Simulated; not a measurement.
Input of the run:

```yaml
crystal:
  lattice:
    - [3.80620475, 0.0, 0.0]
    - [0.0, 3.80620475, 0.0]
    - [0.0, 0.0, 3.80620475]
  atoms:
    - { symbol: W, position: [0.0, 0.0, 0.0] }
    - { symbol: O, position: [0.5, 0.0, 0.0] }
    - { symbol: O, position: [0.0, 0.5, 0.0] }
    - { symbol: O, position: [0.0, 0.0, 0.5] }
hamiltonian:
  xc: pbe
  pseudopotentials: { kind: paw }
kpoints:
  mp_grid: { grid: [7, 7, 7] }
  band_path:
    path:
      - [[0.0, 0.0, 0.0], [0.0, 0.5, 0.0], [0.5, 0.5, 0.0], [0.0, 0.0, 0.0], [0.5, 0.5, 0.5], [0.0, 0.5, 0.0]]
      - [[0.5, 0.5, 0.0], [0.5, 0.5, 0.5]]
    npoints: 14
scf:
  occupations: { method: fermi_dirac, width: 0.05 }
  n_extra_bands: 10
output:
  forces: true
  stress: true
  eigenvalues: true
  fatbands: false
```

System: WO$_{3}$, space group Pm-3m (No. 221), 4 atoms in the cell.

PBE, built-in PAW, no spin polarisation, no spin-orbit coupling, 7×7×7 k mesh, 420 eV cutoff, Fermi-Dirac smearing of 0.05 eV.

Predict the main features of the band structure. The path is Γ–X–M–Γ–R–X|M–R.

The bands leave a gap. The gap along this path is 0.65 eV and indirect, from the valence-band top at R to the conduction-band bottom at Γ; the smallest direct gap is 1.68 eV, at Γ. At X the lowest conduction band lies only 0.05 eV higher. At M the top valence band lies only 0.01 eV lower. Three bands meet at the valence-band top at R: it is triply degenerate (spin aside). The top valence band spans 1.3 eV and the lowest conduction band 4.9 eV. The direct gaps are 4.14 eV at M, 1.76 eV at X and 1.68 eV at Γ.

Spin-orbit coupling is left out, which matters for W. LDA, GGA and most meta-GGA functionals understate gaps. The cell is at 4 GPa in this functional. The usual form of WO3 is monoclinic.

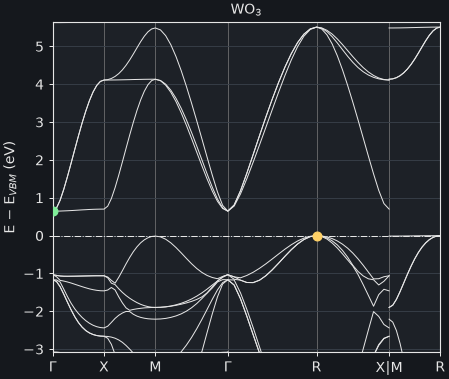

Band structure. Energies are counted from the top of the valence band.

The PBE band structure behind this (4 atoms in its input) needed 9.2 s of wall time on 2 threads of Intel Xeon at 2.5 GHz (Skylake/Cascade Lake), with a peak memory of 0.34 GiB. Launch command: `dft run input.yaml --threads 2 --pin off --max-ram 5632MiB --backend cpu --events-out ev --progress --plain --runs-dir out`. The host was shared, and the program was a development build.
